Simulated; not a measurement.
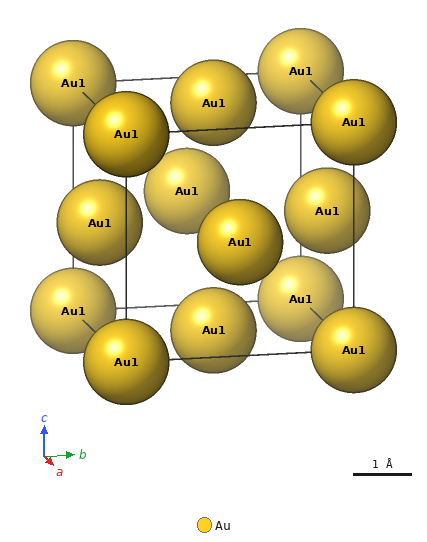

**Figure 1.** The structure as given in the input (spheres-only view of the cell 4 times as large as that of the calculation, set on its symmetry axes, seen at an oblique angle; atoms are numbered from 1 in the order of the input).

## Au: a failed or faulty run and its cure

System: Au (1 atom in the cell).
Method of run 1: DFT, PBE, all-electron LAPW, scalar-relativistic.

The structure derives from an entry of the Crystallography Open Database. Text and figures count atoms from 1; the logs count them from 0 in places.

### Input, run 1
```yaml
crystal:
  lattice:
    - [0.0, 2.0455, 2.0455]
    - [2.0455, 0.0, 2.0455]
    - [2.0455, 2.0455, 0.0]
  atoms:
    - { symbol: Au, position: [0.0, 0.0, 0.0] }
kpoints:
  mp_grid: { grid: [14, 14, 14] }
scf:
  occupations: { method: fermi_dirac, width: 0.08 }
hamiltonian:
  xc: pbe
  pseudopotentials:
    kind: all_electron
    lapw: { basis_error: 0.00025, muffin_tin_radii: { Au: 1.62 } }
output:
  forces: true
  stress: true
  eigenvalues: true
```

Hardware: 1 CPU thread, shared host.

### Output (run 1)
```
Error: `kind: all_electron` solves this crystal on LAPW (the input types lapw, or this build lists no dataset of some species for it), and no LAPW basis is found for it: the given muffin-tin radii of Au and Au, or the smallest supported ones, add up to 3.240 Å, and 2.893 Å are free between these atoms; give smaller radii, or leave one out; where each species has a listed dataset, leave lapw and dirac_shells out and run without spin–orbit coupling, or set another kind (and leave the keys of all_electron out)
```

What went wrong, and how is the input to be mended?

The program refused the input: “`kind: all_electron` solves this crystal on LAPW (the input types lapw, or this build lists no dataset of some species for it), and no LAPW basis is found for it: the given muffin-tin radii of Au and Au, or the smallest supported ones, add up to 3.240 Å, and 2.893 Å are free between these atoms; give smaller radii, or leave one out …”

A run of the same system that converges differs from this input as follows (lines with − go, lines with + come):
```diff
-    lapw: { basis_error: 0.00025, muffin_tin_radii: { Au: 1.62 } }
+    lapw: { basis_error: 0.00025, muffin_tin_radii: { Au: 0.868 } }
```

### Output, shortened to warnings, some set-up lines, iterations and results (run 2)
```
Basis set: ecut = 994.0642864610385 eV, 1243 PW (Γ), exchange–correlation at level 2
Symmetry: 48 space group operations
k-points: 104 of 2744
Initial density: superposition of atomic densities (chi_scale 0.1, normalization cell)
[...]
SCF iter   1: F=—  HF=-517225.114885 eV  |F-HF|=—  |Δ(HF+E_count)|=         —  Δρ=6.43e-2  dr2=7.48e-1  ethr=1.47e-3  ⟨swp⟩=2.0  Hψ=20163  notcnv=0
SCF iter   2: F=—  HF=-517224.910700 eV  |F-HF|=—  |Δ(HF+E_count)|=   2.04e-1  Δρ=3.12e-2  dr2=1.88e-1  ethr=1.47e-3  ⟨swp⟩=2.0  Hψ=9409  notcnv=0  defer=1
SCF iter   3: F=—  HF=-517224.877000 eV  |F-HF|=—  |Δ(HF+E_count)|=   3.37e-2  Δρ=1.60e-2  dr2=5.05e-2  ethr=3.69e-4  ⟨swp⟩=2.0  Hψ=9225  notcnv=0
SCF iter   4: F=—  HF=-517224.871248 eV  |F-HF|=—  |Δ(HF+E_count)|=         —  Δρ=3.80e-3  dr2=8.83e-4  ethr=1.73e-6  ⟨swp⟩=2.0  Hψ=16346  notcnv=0
SCF iter   5: F=—  HF=-517224.868854 eV  |F-HF|=—  |Δ(HF+E_count)|=   2.39e-3  Δρ=1.48e-3  dr2=2.11e-4  ethr=1.73e-6  ⟨swp⟩=2.3  Hψ=8905  notcnv=0
SCF iter   6: F=—  HF=-517224.868965 eV  |F-HF|=—  |Δ(HF+E_count)|=   1.11e-4  Δρ=4.72e-4  dr2=4.10e-5  ethr=4.13e-7  ⟨swp⟩=3.0  Hψ=9310  notcnv=0
SCF iter   7: F=—  HF=-517224.868969 eV  |F-HF|=—  |Δ(HF+E_count)|=   4.04e-6  Δρ=1.01e-4  dr2=1.70e-6  ethr=8.04e-8  ⟨swp⟩=3.0  Hψ=9339  notcnv=0
SCF iter   8: F=-517224.868969 eV  HF=-517224.868969 eV  |F-HF|=1.46e-9  |Δ(HF+E_count)|=   1.91e-7  Δρ=2.32e-5  dr2=7.29e-8  ethr=3.32e-9  ⟨swp⟩=3.0  Hψ=9025  notcnv=0
SCF 1 converged in 8 iterations: F = -517224.868969 eV  dr2 = 7.29e-8
SCF converged after 8 iterations
Free energy (F): -517224.868969 eV
Harris-Foulkes:  -517224.868969 eV  (|F-HF|=1.46e-9)
Internal energy: -517224.862256 eV  (E = F + TS)
E sigma→0 (E₀):  -517224.865613 eV
Entropy (-TS):   -0.006713 eV (-6.713 meV/atom)
Fermi energy:    25.019981 eV
--- Per-component energies (eV) ---
  E_band       = -8355.494708
  E_kinetic    = 589521.333057
  E_xc         = -9915.323347
  E_electrostatic = -1096830.871967  (all electrons and nuclei)
  E_smearing   = -0.006713  (= −TS)
  E_closure    = -0.000000  (closes the sum)
  E_atoms      = -517221.663280  (free atoms, spherical and without spin; not in F)
  Σ components = -517224.868969   (vs F -517224.868969, Δ=0.00e0)
  Basis errors (estimates in eV, not in F): energy 1.3e-4 per atom: plane waves 1.2e-4 (7.3e-5 summed), levels above the bands 1.7e-124, relativity 3.1e-7, radial functions 8.8e-6, core shells 3.0e-11; eigenvalues (radial functions only) 7.2e-6; not estimated: angular momenta, meshes, grids; target …
--- Forces (eV/Å), atoms counted from 1 ---
  atom   1  Au     0.00000000    -0.00000000    -0.00000000
  max |Σ_I F_I| component: 7.36e-30 eV/Å
--- Stress (GPa, compression-positive) ---
        7.806002      -0.000000       0.000000
       -0.000000       7.806002       0.000000
        0.000000       0.000000       7.806002
  P = ⅓ Tr σ = 7.8060 GPa (78.060 kbar)
```

### The two runs side by side

```tsv
quantity	run 1	run 2
outcome	refused	converged
free energy per atom (eV)	–	−517224.8690
pressure (GPa)	–	7.81
volume per atom (Å³)	–	17.12
largest force (eV/Å)	–	0.000
SCF iterations	–	8
irreducible k-points	–	104
plane waves at Γ	–	1243
```

Notes on run 2: Spin–orbit coupling is left out, which matters for Au. The cell is under a pressure of 7.8 GPa at this level, so it is not at its volume of zero pressure.
